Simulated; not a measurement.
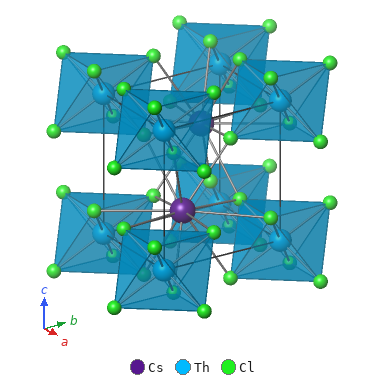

System: Cs₂ThCl₆, space group P-3m1 (No. 164). The picture shows the cell.

Structure:
```yaml
crystal:
  lattice:
    - [7.64491, 0.00000, 0.00000]
    - [-3.82245, 6.62068, 0.00000]
    - [0.00000, 0.00000, 6.09693]
  atoms:
    - { symbol: Cs, position: [0.33333, 0.66667, 0.73282] }
    - { symbol: Cs, position: [0.66667, 0.33333, 0.26718] }
    - { symbol: Th, position: [0.00000, 0.00000, 0.00000] }
    - { symbol: Cl, position: [0.16986, 0.83014, 0.24153] }
    - { symbol: Cl, position: [0.16986, 0.33973, 0.24153] }
    - { symbol: Cl, position: [0.66027, 0.83014, 0.24153] }
    - { symbol: Cl, position: [0.83014, 0.16986, 0.75847] }
    - { symbol: Cl, position: [0.33973, 0.16986, 0.75847] }
    - { symbol: Cl, position: [0.83014, 0.66027, 0.75847] }
```

How it was computed, with an electronic-structure code: plane-wave density functional theory, PAW datasets, Gaussian smearing 0.05 eV: elastic constants from the stress of strained cells with relaxed atoms, Voigt order in the Cartesian frame of the cell vectors, engineering shear strains. Level: r2SCAN, no spin polarisation.

PAW set soft_2; wave cutoff 500 eV; k mesh 4×4×4.

Predict the Young's modulus as a function of direction in the xy, xz and yz planes.

Over all directions E runs from 15.2 to 20.9 GPa, a ratio of 1.38. E is 20.7 GPa along x, 20.7 GPa along y and 17.5 GPa along z, and 17.2 GPa along the body diagonal x + y + z. The Hill averages are K = 13.8 GPa and G = 7.0 GPa, Poisson's ratio 0.28; K/G = 1.97.

Stiffness matrix C (GPa), Voigt order:
```json
{"": "xx", "xx": "25.7", "yy": "9.5", "zz": "8.2", "yz": "0.5", "xz": "0.0", "xy": "0.0"}
{"": "yy", "xx": "9.5", "yy": "25.7", "zz": "8.2", "yz": "-0.5", "xz": "0.0", "xy": "0.0"}
{"": "zz", "xx": "8.2", "yy": "8.2", "zz": "21.3", "yz": "0.0", "xz": "0.0", "xy": "0.0"}
{"": "yz", "xx": "0.5", "yy": "-0.5", "zz": "0.0", "yz": "5.8", "xz": "0.0", "xy": "0.0"}
{"": "xz", "xx": "0.0", "yy": "0.0", "zz": "0.0", "yz": "0.0", "xz": "5.8", "xy": "0.5"}
{"": "xy", "xx": "0.0", "yy": "0.0", "zz": "0.0", "yz": "0.0", "xz": "0.5", "xy": "8.1"}
```

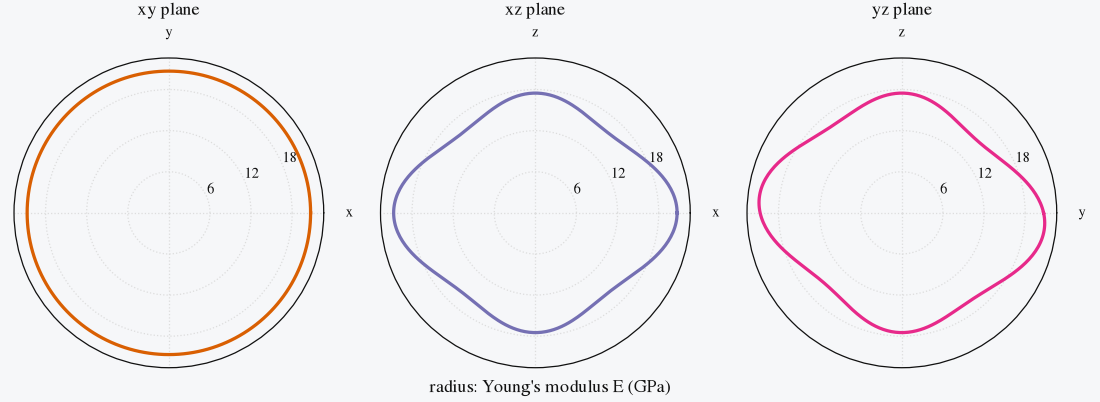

Run time: the r2SCAN elastic-constant run behind this (9 atoms in its input) took 3.3 min on 8 threads (processor not recorded). The program was a development build.
